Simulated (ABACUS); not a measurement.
System: RuP2, space group Pnnm, 6 atoms in the cell.

```
Ru P
1.0
     5.11690    0.00000    0.00000
     0.00000    5.89150    0.00000
     0.00000    0.00000    2.87090
Ru P
2 4
Direct
  0.50000 0.50000 0.50000
  0.00000 0.00000 0.00000
  0.33830 0.87270 0.50000
  0.66170 0.12730 0.50000
  0.83830 0.62730 0.00000
  0.16170 0.37270 0.00000
```

Level of theory: PBEsol, GBRV ultrasoft 1.5 PBE, no spin polarisation, no spin-orbit coupling, 544 eV cutoff, Fermi-Dirac smearing of 0.05 eV; code ABACUS.

Predict the main features of the band structure. The path is Γ–X–S–Y–Γ–Z–U–R–T–Z|Y–T|U–X|S–R.

The bands leave a gap. The gap along this path is 0.46 eV and indirect, from the valence-band top at U to the conduction-band bottom between Γ and X; the smallest direct gap is 1.24 eV, between Γ and X. Two bands meet at the valence-band top at U: it is doubly degenerate (spin aside). The top valence band spans 1.3 eV and the lowest conduction band 3.3 eV. The direct gaps are 3.32 eV at S, 1.85 eV at R and 3.05 eV at T.

The density is read from an earlier self-consistent run, whose mesh may be coarse. The potentials were made for another functional. LDA, GGA and most meta-GGA functionals understate gaps. In reduced coordinates of the cell that was run, X is (0, 0, 0.5), S is (0.5, 0, 0.5), Y is (0.5, 0, 0), Z is (0, 0.5, 0), U is (0, 0.5, 0.5), R is (0.5, 0.5, 0.5) and T is (0.5, 0.5, 0).

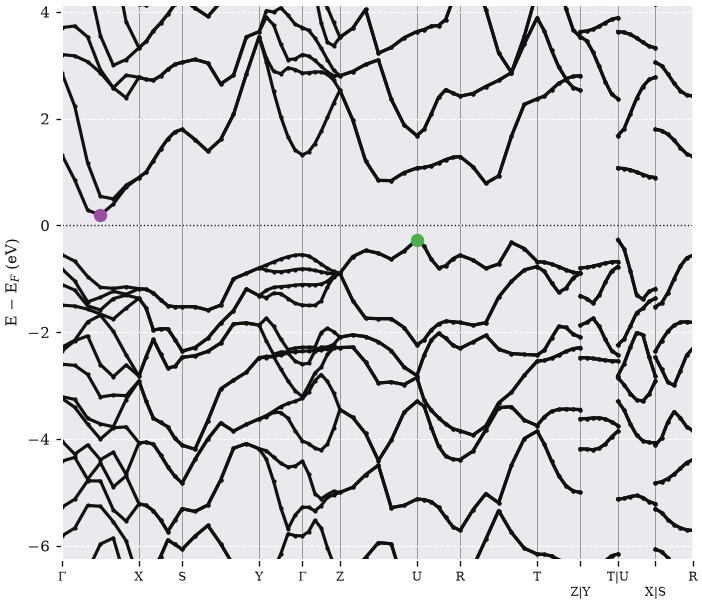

Band structure. Energies are counted from the Fermi level. The path has few k points, so lines between them are rough.

The ABACUS run behind this (6 atoms in its input, one SCF iteration) took 72 s (wall time) on 4 MPI ranks of Intel Xeon at 2.5 GHz (Skylake/Cascade Lake). The command was `OMP_NUM_THREADS=1 mpirun -np 4 abacus > log`. The host was shared with other jobs, which can slow a run.
